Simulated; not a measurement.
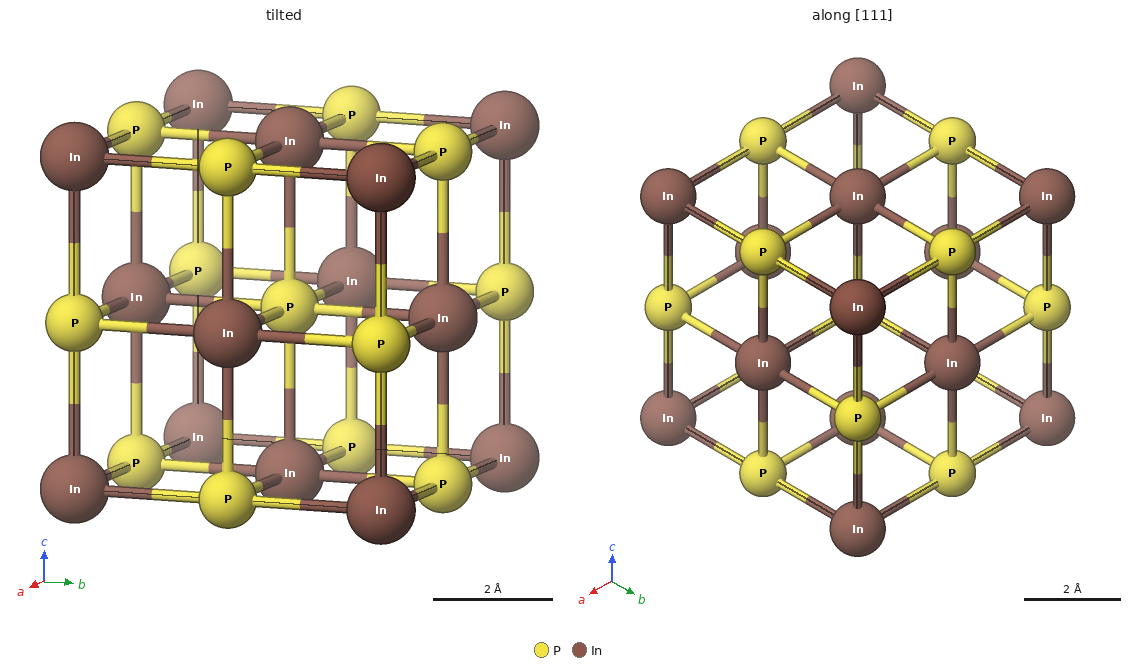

Drawn in the ball-and-stick manner and seen slightly off an axis and along [111]. Atoms at the boundary of the drawn cell (a repeat of the simulation cell) (the box) are drawn once for each face, edge or corner they touch.

Give a description of the structure.

Its composition is InP. Strictly the space group is I4/mmm (No. 139, within 0.01 Å). It is a distorted form of a face-centred cubic structure, space group Fm-3m (No. 225) within 0.25 Å: rock salt (NaCl type). With Z = 4, the cell contains 4 In, 4 P. Around each P lie six In in an octahedral arrangement at about 2.8 to 2.9 Å. Each In atom has six P in an octahedral arrangement at about 2.8 to 2.9 Å around it. The bonds build a three-dimensional framework.

The model was built from a structure as deposited in the Crystallography Open Database. The cell was then strained or its atoms displaced on purpose. It was run through an electronic-structure code as a DFT input.

Cost: the run behind this (2 atoms in its input) needed 14 s (wall time) on one thread of Intel Xeon 6975P-C (Granite Rapids), with a peak memory of 0.53 GiB. The host was shared, and the program was a development build.
